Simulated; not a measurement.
**Run report: Sc2Al, geometry relaxation (part 2 of 2)**

The same run, continued: Sc2Al (slab, 12 atoms in the cell); DFT PBE, scalar-relativistic, plane waves, PAW, no spin polarisation; cutoff 420 eV, 9×9×1 k-mesh, Gaussian smearing of 0.1 eV. The structure derives from a Materials Project entry. It belongs to a series of runs on one base structure; here: (0 0 1) slab, atoms relaxed.

Geometry of the input (Å; fractional positions):
```
4.8987  0.0000  0.0000
-2.4493  4.2424  0.0000
0.0000  0.0000  25.7796
Sc 0.6667  0.3333  0.2909
Al 0.3333  0.6667  0.2909
Sc 0.0000  0.0000  0.3507
Sc 0.3333  0.6667  0.4104
Al 0.6667  0.3333  0.4104
Sc 0.0000  0.0000  0.4701
Sc 0.6667  0.3333  0.5299
Al 0.3333  0.6667  0.5299
Sc 0.0000  0.0000  0.5896
Sc 0.3333  0.6667  0.6493
Al 0.6667  0.3333  0.6493
Sc 0.0000  0.0000  0.7091
```

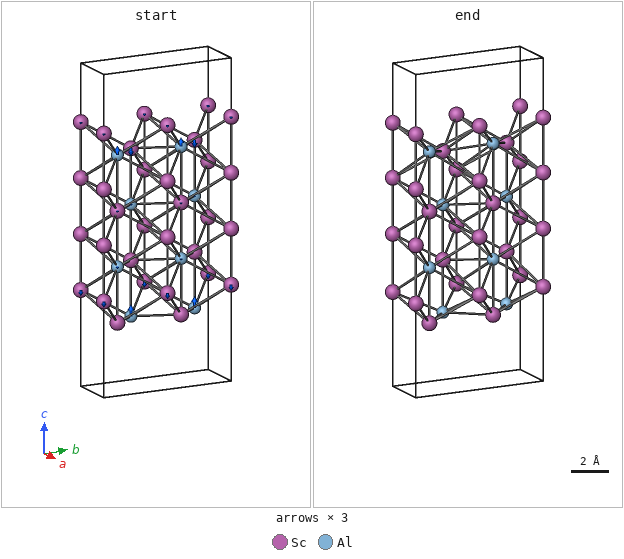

Figure 1. Before (left) and after (right) the relaxation, at one scale (ball-and-stick view of the 1 × 2 repeat of the cell, with the vacuum cut short, seen slightly off an axis). The blue arrows give the displacements, magnified 3 times. After 4 geometry steps the energy has fallen by 16.4 meV per atom. The largest force component goes from 0.75 to 0.011 eV/Å. Al2 moves most: 0.22 Å. Largest moves by element: Al 0.22 Å, Sc 0.15 Å. The cell stays as it was. Among the contacts that change: Sc7–Al11 3.080 → 3.288 Å, Al2–Sc4 3.080 → 2.886 Å, Al2–Sc3 3.220 → 3.075 Å, Al8–Sc10 3.080 → 2.957 Å. (Atoms are counted from 1 in the order of the input.)

```
WARN: The output density's exchange-correlation potential varies sharply where the density is thin. Do not read a vacuum level from v_tot or v_xc, or from such a field of the output density. On a cell that repeats whose density bears no net charge and no dipole along the vacuum's axis use v_es (v_loc + v_h of the components); under efield.dipole_correction with no amplitude use v_es + v_field, which holds any external_charges[].barrier, or the levels of the report's work_function block, which leave it out; under a non-zero efield.amplitude the vacuum is tilted and has no level; on a cell that repeats and bears such a dipole with no correction it is tilted too, and efield.dipole_correction with no amplitude gives each side of its ramp a level where efield: is served; in a cell that repeats whose density bears a net charge (total_charge, or a fill off its count) it is curved and has none; of a slab under crystal.periodic whose density bears no net charge use v_es, which has a level on each side, short of where the two are joined; of another it falls or rises all the way out and has none; of a slab beside external_charges read slab_vacuum_level instead, which it has where they leave it neutral. The grid or the basis barely resolves most such structure, and the values can differ between equally converged runs; as a rule a tighter scf.convergence.dr2_threshold does not remove it. Where the density itself ripples (under the LDA too) a higher basis.ecutwfc lessens it. The files hold the spikes' plane waves up to the density's cutoff. Files: v_tot_of_output_density and the like, and their columns of v_z.tsv (output.write_potential); v_xc_of_output_density and the like, and their columns of v_comp_z.tsv (output.write_potential_components). Measured: with its Gaussian average of σ = 0.25 Å subtracted twice, the exchange-correlation potential is over 0.1 eV at 1254 of the grid points where the equally averaged density (valence and model cores) is under 1e-3 e/Å³, and 0.654 eV at the most among them, at an averaged density of 1.5e-7 e/Å³. The input density's (outcome.potential() and, of a run that writes arrays, v_tot and v_xc) is over 0.1 eV, so measured, at 86 points of its own thin density, 0.194 eV at the most. See output.write_potential in the manual, Limitations
SCF converged after 7 iterations
Free energy (F): -19237.039960 eV
Harris-Foulkes:  -19237.039960 eV  (|F-HF|=2.38e-8)
Internal energy: -19236.942565 eV  (E = F + TS)
E sigma→0 (E₀):  -19236.991262 eV
Entropy (-TS):   -0.097395 eV (-8.116 meV/atom)
Fermi energy:    2.775052 eV
Dipole field:    D = 0.035518 V/Å  (p = 0.105160 e·Å, saw-weighted, corrected)
Work function:   Φ+ = 2.7046 eV   Φ− = 3.6203 eV
Levels:          The Fermi level and band energies are counted from a zero that moves with the ramp; work functions are not
--- Per-component energies (eV) ---
  E_band       = -1953.858793
  E_kinetic    = 2169.131969
  E_local      = -58896.835220  (includes V_loc(G=0)·N_el)
  E_nonlocal   = 708.600506
  E_hartree    = 28075.566854
  E_xc         = -988.309436
  E_vxc        = -1141.879568  (∫ρ·V_xc dr)
  E_paw        = -9514.454953  (= ΣΔE_a)
  E_vpaw       = -944.419547  (= ΣTr[D̂ρ^β])
  E_aug_tail   = 0.000069  (compensation charges beyond the density's cutoff)
  E_efield     = 0.001868  (sawtooth field / dipole correction)
  E_vefield    = 0.423426  (∫n·V_field dr)
  E_ewald      = 19209.355780
  E_smearing   = -0.097395  (= −TS)
  E_closure    = -0.000000  (closes the sum)
  Σ components = -19237.039960   (vs F -19237.039960, Δ=0.00e0)
--- Forces (eV/Å), atoms counted from 1 ---
  atom   1  Sc    -0.00000000    -0.00000000     0.00239815
  atom   2  Al     0.00000000     0.00000000    -0.00099457
  atom   3  Sc    -0.00000000     0.00000000     0.00099765
  atom   4  Sc    -0.00000000    -0.00000000     0.00134474
  atom   5  Al    -0.00000000    -0.00000000     0.00010138
  atom   6  Sc     0.00000000     0.00000000    -0.00748398
  atom   7  Sc     0.00000000     0.00000000     0.00125872
  atom   8  Al     0.00000000     0.00000000    -0.00078479
  atom   9  Sc     0.00000000     0.00000000     0.00449642
  atom  10  Sc    -0.00000000    -0.00000000     0.00686693
  atom  11  Al    -0.00000000    -0.00000000     0.00257785
  atom  12  Sc    -0.00000000    -0.00000000    -0.01082737
  max |Σ_I F_I| component: 4.89e-5 eV/Å
--- Band table (eV; the first three rows and the last of 12) ---
  k-point 0: bands = ["-47.5305", "-47.1347", "-46.9121", "-46.7785", "-46.7220", "-46.7056", "-46.6667", "-46.6540", "-26.2337", "-26.1172", "-26.1172", "-25.8606", "-25.7472", "-25.7472", "-25.5459", "-25.5350", "-25.5350", "-25.4831", "-25.4831", "-25.4187", "-25.4187", "-25.4133", "-25.3599", "-25.3599", "-25.3453", "-25.3379", "-25.2929", "-25.2929", "-25.2576", "-25.2576", "-25.2551", "-25.2031", "-4.1503", "-3.5649", "-2.7360", "-1.8187", "0.3572", "1.0565", "1.0565", "1.1241", "1.2696", "1.2696", "1.5694", "1.5694", "1.8334", "2.0457", "2.0457", "2.2715", "2.6635", "2.6635", "2.7703", "2.7703", "2.8322", "2.8322", "2.9683", "2.9683", "3.1789", "3.3440", "4.3968", "4.5446", "4.5883", "4.5883"]
  k-point 1: bands = ["-47.5305", "-47.1345", "-46.9122", "-46.7776", "-46.7211", "-46.7058", "-46.6681", "-46.6543", "-26.2340", "-26.1177", "-26.1175", "-25.8617", "-25.7485", "-25.7477", "-25.5515", "-25.5350", "-25.5310", "-25.4861", "-25.4846", "-25.4246", "-25.4207", "-25.4181", "-25.3582", "-25.3537", "-25.3435", "-25.3354", "-25.2965", "-25.2910", "-25.2594", "-25.2552", "-25.2482", "-25.2015", "-4.0429", "-3.4644", "-2.6531", "-1.7829", "0.3772", "0.8184", "1.0583", "1.1216", "1.3246", "1.3280", "1.4160", "1.6200", "1.6924", "1.9270", "2.0861", "2.4099", "2.6116", "2.6781", "2.7019", "2.7967", "2.8278", "2.8661", "2.9821", "3.0064", "3.2874", "3.4971", "4.3683", "4.4647", "4.5329", "4.5722"]
  k-point 2: bands = ["-47.5304", "-47.1340", "-46.9125", "-46.7751", "-46.7190", "-46.7057", "-46.6720", "-46.6553", "-26.2347", "-26.1187", "-26.1182", "-25.8646", "-25.7519", "-25.7492", "-25.5585", "-25.5355", "-25.5293", "-25.4927", "-25.4869", "-25.4380", "-25.4253", "-25.4236", "-25.3546", "-25.3523", "-25.3394", "-25.3275", "-25.2984", "-25.2864", "-25.2591", "-25.2494", "-25.2373", "-25.1985", "-3.7306", "-3.1740", "-2.4224", "-1.7073", "0.3202", "0.4467", "0.8152", "0.8655", "1.2994", "1.3042", "1.4883", "1.6518", "1.7549", "1.9354", "2.1946", "2.3437", "2.5106", "2.6256", "2.8023", "2.8091", "2.8682", "2.9685", "3.1207", "3.1370", "3.5015", "3.7422", "4.2437", "4.3228", "4.3746", "4.3884"]
  k-point 11: bands = ["-47.5302", "-47.1328", "-46.9131", "-46.7685", "-46.7168", "-46.6963", "-46.6884", "-46.6575", "-26.2365", "-26.1219", "-26.1193", "-25.8711", "-25.7658", "-25.7474", "-25.5628", "-25.5563", "-25.5195", "-25.5136", "-25.4758", "-25.4663", "-25.4538", "-25.4138", "-25.3680", "-25.3473", "-25.3277", "-25.3218", "-25.2862", "-25.2759", "-25.2553", "-25.2260", "-25.2225", "-25.1965", "-2.1860", "-2.1552", "-1.9068", "-1.7416", "-0.3625", "0.1207", "0.1629", "0.1820", "0.6637", "0.9078", "0.9092", "1.7995", "1.9134", "1.9452", "2.2064", "2.6254", "2.7214", "2.8966", "2.9013", "3.0370", "3.0613", "3.2860", "3.3749", "3.4234", "3.5694", "3.8308", "3.8644", "3.9585", "4.0258", "4.0536"]
--- Relaxed structure (5 steps of the walk, 5 accepted, 0 SCFs on fresh bases) ---
  F+E_penalty+E_count = -19237.03995953 eV   max|allowed force component| = 1.082e-2 eV/Å
  atoms:
    - { symbol: Sc, position: [0.6666666666666665, 0.3333333333333333, 0.29008929890997953] }
    - { symbol: Al, position: [0.3333333333333333, 0.6666666666666666, 0.2994478128967923] }
    - { symbol: Sc, position: [-1.7024803848926275e-18, -8.512401924550027e-19, 0.3462920117437984] }
    - { symbol: Sc, position: [0.3333333333333333, 0.6666666666666666, 0.41137815262230004] }
    - { symbol: Al, position: [0.6666666666666665, 0.3333333333333333, 0.408805962712802] }
    - { symbol: Sc, position: [1.0848846082681657e-19, 5.424423041396199e-20, 0.4704110952235837] }
    - { symbol: Sc, position: [0.6666666666666665, 0.3333333333333333, 0.5284539683939062] }
    - { symbol: Al, position: [0.3333333333333333, 0.6666666666666666, 0.5287592007411397] }
    - { symbol: Sc, position: [1.805723820435825e-19, 9.028619102271282e-20, 0.5900658817652421] }
    - { symbol: Sc, position: [0.3333333333333333, 0.6666666666666666, 0.6434682518078763] }
    - { symbol: Al, position: [0.6666666666666665, 0.3333333333333333, 0.6560103310992433] }
    - { symbol: Sc, position: [-6.713995439498862e-19, -3.356997719783697e-19, 0.707348309083337] }
```

**Trajectory as extended XYZ (Å, eV, eV/Å), 5 frames, from step=1 to step=5**
```
12
Lattice="4.8987 0.0000 0.0000 -2.4493 4.2424 0.0000 0.0000 0.0000 25.7796" Properties=species:S:1:pos:R:3:forces:R:3 step=1 energy=-19236.84290
Sc    2.4493    1.4141    7.5000    0.0000   0.0000  -0.0336
Al    0.0000    2.8282    7.5000    0.0000   0.0000   0.7487
Sc    0.0000    0.0000    9.0399    0.0000   0.0000  -0.6550
Sc    0.0000    2.8282   10.5799    0.0000   0.0000  -0.1822
Al    2.4493    1.4141   10.5799    0.0000   0.0000  -0.0513
Sc    0.0000    0.0000   12.1198    0.0000   0.0000   0.1572
Sc    2.4493    1.4141   13.6598    0.0000   0.0000  -0.1917
Al    0.0000    2.8282   13.6598    0.0000   0.0000   0.1162
Sc    0.0000    0.0000   15.1997    0.0000   0.0000   0.3491
Sc    0.0000    2.8282   16.7396    0.0000   0.0000  -0.5129
Al    2.4493    1.4141   16.7396    0.0000   0.0000   0.3205
Sc    0.0000    0.0000   18.2796    0.0000   0.0000  -0.0651
12
Lattice="4.8987 0.0000 0.0000 -2.4493 4.2424 0.0000 0.0000 0.0000 25.7796" Properties=species:S:1:pos:R:3:forces:R:3 step=2 energy=-19237.01527
Sc    2.4493    1.4141    7.4934    0.0000   0.0000  -0.0100
Al    0.0000    2.8282    7.6950    0.0000   0.0000  -0.0386
Sc    0.0000    0.0000    8.9100    0.0000   0.0000   0.0228
Sc    0.0000    2.8282   10.5541    0.0000   0.0000   0.2309
Al    2.4493    1.4141   10.5462    0.0000   0.0000   0.0086
Sc    0.0000    0.0000   12.1321    0.0000   0.0000  -0.0496
Sc    2.4493    1.4141   13.6275    0.0000   0.0000   0.0105
Al    0.0000    2.8282   13.6734    0.0000   0.0000  -0.1178
Sc    0.0000    0.0000   15.2578    0.0000   0.0000  -0.1718
Sc    0.0000    2.8282   16.6284    0.0000   0.0000   0.0157
Al    2.4493    1.4141   16.8061    0.0000   0.0000   0.1969
Sc    0.0000    0.0000   18.2734    0.0000   0.0000  -0.0979
12
Lattice="4.8987 0.0000 0.0000 -2.4493 4.2424 0.0000 0.0000 0.0000 25.7796" Properties=species:S:1:pos:R:3:forces:R:3 step=3 energy=-19237.03394
Sc    2.4493    1.4141    7.5092    0.0000   0.0000  -0.0289
Al    0.0000    2.8282    7.7348    0.0000   0.0000  -0.0406
Sc    0.0000    0.0000    8.9284    0.0000   0.0000   0.0269
Sc    0.0000    2.8282   10.6078    0.0000   0.0000   0.0100
Al    2.4493    1.4141   10.5586    0.0000   0.0000  -0.0341
Sc    0.0000    0.0000   12.1220    0.0000   0.0000   0.0435
Sc    2.4493    1.4141   13.6204    0.0000   0.0000  -0.0115
Al    0.0000    2.8282   13.6375    0.0000   0.0000  -0.0038
Sc    0.0000    0.0000   15.2149    0.0000   0.0000  -0.0178
Sc    0.0000    2.8282   16.5962    0.0000   0.0000  -0.0212
Al    2.4493    1.4141   16.8332    0.0000   0.0000   0.1217
Sc    0.0000    0.0000   18.2344    0.0000   0.0000  -0.0443
12
Lattice="4.8987 0.0000 0.0000 -2.4493 4.2424 0.0000 0.0000 0.0000 25.7796" Properties=species:S:1:pos:R:3:forces:R:3 step=4 energy=-19237.03951
Sc    2.4493    1.4141    7.4813    0.0000   0.0000  -0.0068
Al    0.0000    2.8282    7.7216    0.0000   0.0000  -0.0032
Sc    0.0000    0.0000    8.9280    0.0000   0.0000   0.0008
Sc    0.0000    2.8282   10.6059    0.0000   0.0000   0.0074
Al    2.4493    1.4141   10.5360    0.0000   0.0000   0.0050
Sc    0.0000    0.0000   12.1279    0.0000   0.0000  -0.0181
Sc    2.4493    1.4141   13.6171    0.0000   0.0000   0.0121
Al    0.0000    2.8282   13.6349    0.0000   0.0000  -0.0144
Sc    0.0000    0.0000   15.2043    0.0000   0.0000   0.0306
Sc    0.0000    2.8282   16.5914    0.0000   0.0000  -0.0186
Al    2.4493    1.4141   16.9229    0.0000   0.0000  -0.0242
Sc    0.0000    0.0000   18.2263    0.0000   0.0000   0.0296
12
Lattice="4.8987 0.0000 0.0000 -2.4493 4.2424 0.0000 0.0000 0.0000 25.7796" Properties=species:S:1:pos:R:3:forces:R:3 step=5 energy=-19237.03996
Sc    2.4493    1.4141    7.4784    0.0000   0.0000   0.0024
Al    0.0000    2.8282    7.7196    0.0000   0.0000  -0.0010
Sc    0.0000    0.0000    8.9273    0.0000   0.0000   0.0010
Sc    0.0000    2.8282   10.6052    0.0000   0.0000   0.0013
Al    2.4493    1.4141   10.5388    0.0000   0.0000   0.0001
Sc    0.0000    0.0000   12.1270    0.0000   0.0000  -0.0075
Sc    2.4493    1.4141   13.6233    0.0000   0.0000   0.0013
Al    0.0000    2.8282   13.6312    0.0000   0.0000  -0.0008
Sc    0.0000    0.0000   15.2116    0.0000   0.0000   0.0045
Sc    0.0000    2.8282   16.5883    0.0000   0.0000   0.0069
Al    2.4493    1.4141   16.9117    0.0000   0.0000   0.0026
Sc    0.0000    0.0000   18.2351    0.0000   0.0000  -0.0108
```

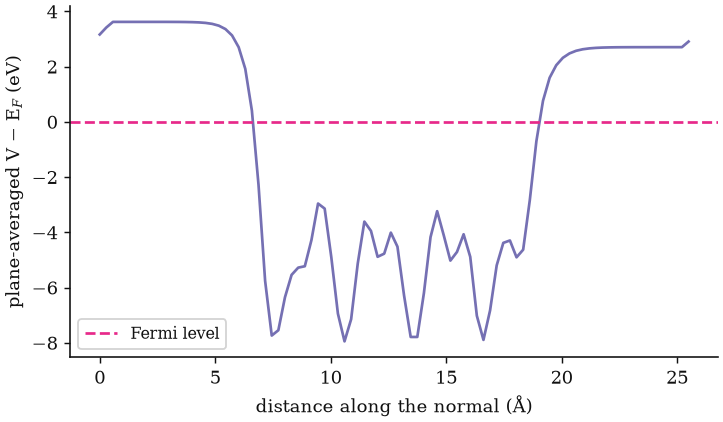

Figure 2. Plane average of the electrostatic potential energy of an electron across the cell, from the Fermi level. The vacuum level lies 2.70 eV above the Fermi level on the upper side and 3.62 eV on the lower.

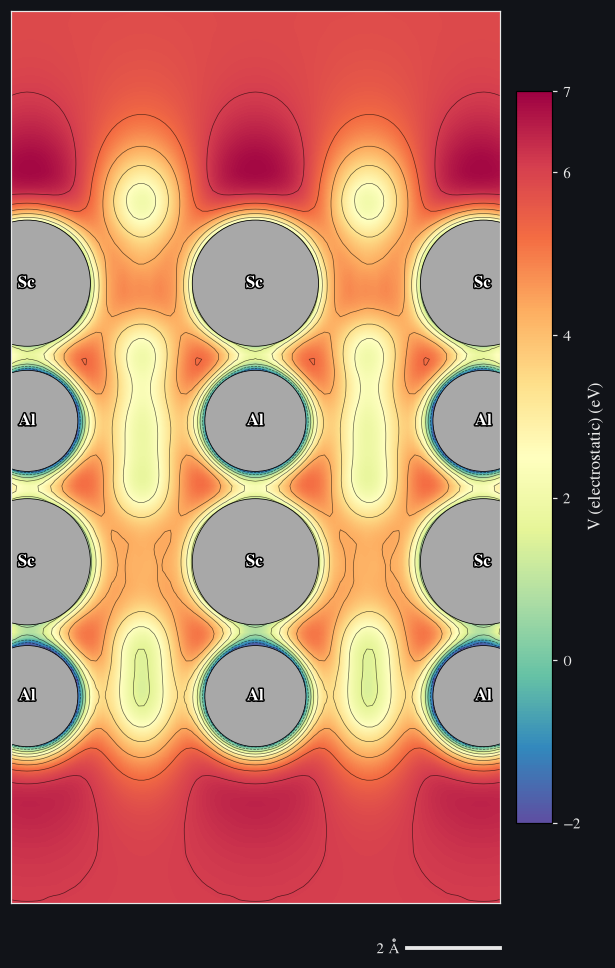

Figure 3. Electrostatic potential (local pseudopotential plus Hartree) felt by an electron on the (100) plane of the calculation cell, a cut from vacuum to vacuum. Grey discs, where drawn, cover atomic cores. The plotted fields are those of the smooth pseudo-waves, so they aren't physical inside the PAW spheres.

**Summary**

```json
{"quantity": "outcome", "value": "converged"}
{"quantity": "electrons treated", "value": "100"}
{"quantity": "free energy", "value": "−19237.0400 eV"}
{"quantity": "work function, top face", "value": "2.70 eV"}
{"quantity": "work function, bottom face", "value": "3.62 eV"}
{"quantity": "Fermi energy", "value": "2.775 eV"}
{"quantity": "gap on the k-point mesh", "value": "none (metallic)"}
{"quantity": "final volume", "value": "535.75 Å³"}
{"quantity": "work function (upper face)", "value": "2.70 eV"}
{"quantity": "largest force (length of the vector) at the end", "value": "0.011 eV/Å"}
{"quantity": "wall time", "value": "5.3 min"}
{"quantity": "peak memory", "value": "0.81 GiB"}
```

**Notes**

Warnings of the run: the exchange-correlation potential is rough where the density is thin.

Hardware used: one thread of Arm Neoverse V1. The host was shared, and the program was a development build.
